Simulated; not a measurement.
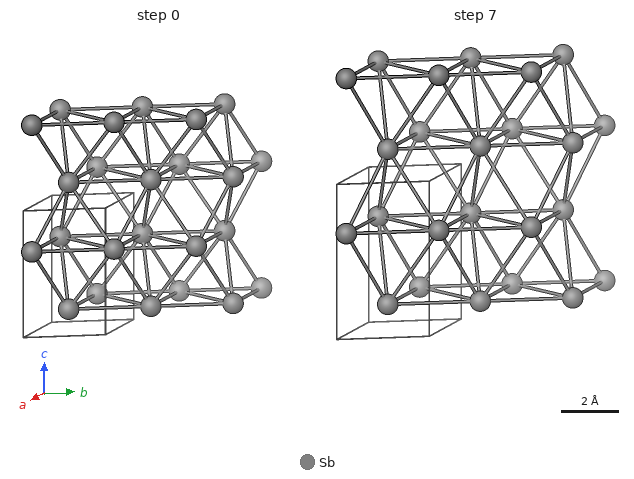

The structure of solid Sb (a generated structure, set up in P6_3/mmc) (coarse preliminary run) before (left) and after (right) a relaxation, at one scale.

The picture is a ball-and-stick view of the cell of the calculation, repeated 2 × 3 × 2 with one cell outlined, seen slightly off an axis.

Case: Y → Sb on all its sites, cell and atoms relaxed.

Computed with DFT r2SCAN, scalar-relativistic, plane waves, PAW. Set-up: plane-wave cutoff 500 eV; k-point mesh 6 × 6 × 4; occupations gaussian; smearing width 0.1 eV; no spin polarisation; cell and atoms relaxed; force threshold 0.05 eV/Å; at most 60 steps.

### Summarise the run.

Over 6 accepted moves (7 points after the start) the energy falls by 1541 meV per atom. All forces vanish by symmetry, so only the cell relaxes. The pressure goes from 73.19 to −0.13 GPa. At 1 point the geometry stayed and the basis and grid were re-selected for the new cell (energy shift of 3.2 meV per atom at most each time). The atoms keep their places relative to the cell (all moves are under 0.005 Å). The volume changes by +54.9 %, with a = b 2.965 → 3.335 Å (+12.5 %), c 4.587 → 5.617 Å (+22.4 %). Among the contacts that change: Sb–Sb 2.862 → 3.405 Å, Sb–Sb 2.965 → 3.335 Å. The space group stays P6_3/mmc (No. 194).

Run time: the r2SCAN cell relaxation behind this (2 atoms in its input) took 23 s (wall time) on one thread of Arm Neoverse V1, with a peak memory of 0.42 GiB. Command: `dft run input.yaml --threads 1 --pin off --max-ram 2560MiB --backend cpu --events-out ev --progress --plain --runs-dir out`. The host was shared with other jobs. The program was a development build.
